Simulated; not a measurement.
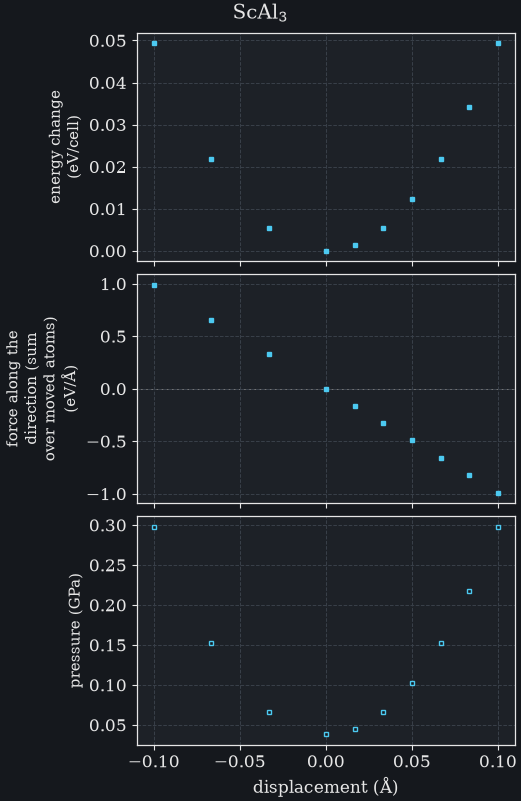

The figure shows the energy change, force along the direction (sum over moved atoms) and pressure against displacement for ScAl₃, space group Pm-3m (No. 221).

Starting cell:
```
CELL_PARAMETERS angstrom
4.07130 0.00000 0.00000
0.00000 4.07130 0.00000
0.00000 0.00000 4.07130
ATOMIC_POSITIONS crystal
Sc 0.00000 0.00000 0.00000
Al 0.50000 0.00000 0.50000
Al 0.00000 0.50000 0.50000
Al 0.50000 0.50000 0.00000
```

How it was computed, with an electronic-structure code: one atom of a crystal moved along a line, all else fixed, by plane-wave density functional theory with PAW datasets, free energies less that of the undisturbed cell, pressure positive in compression; scalar-relativistic. Level: PBEsol, no spin polarisation.

- wave cutoff: 420 eV
- k mesh: 12×12×12
- occupations: Gaussian
- smearing width: 0.15 eV
- k shift: (0, 0, 0) (mesh steps)
- start: relaxed
- moved atom: 1
- direction: (0.7071, −0.7071, 0) (Cartesian unit vector)

The points at displacement −0.0667, 0.0333 and 0.1 follow from computed ones by symmetry.

Does the undistorted structure sit at the bottom of the curve?

Answer. Yes: the energy rises on both sides of the starting structure, which is therefore a minimum along this path.

How does the force along the direction (sum over moved atoms) vary with displacement?

Answer. It falls from 0.99 eV/Å at displacement −0.1000 Å to −0.99 eV/Å at 0.1000 Å, and changes sign near 0.000 Å.

How does the pressure vary with displacement?

Answer. It goes from 0.298 GPa at displacement −0.1000 Å to 0.298 GPa at 0.1000 Å, not monotonically, with a low of 0.038 GPa at 0.0000 Å.

Timing: 7 of the runs behind this (PBEsol single point; inputs of 4 atoms) took 4.9 to 35 s of wall time each (median 23 s), on one thread of Arm Neoverse V2. Launch command: `dft run input.yaml --threads 1 --pin off --max-ram 2560MiB --backend cpu --events-out ev --progress --plain --runs-dir out`. The hosts were shared with other jobs. The program was a development build.
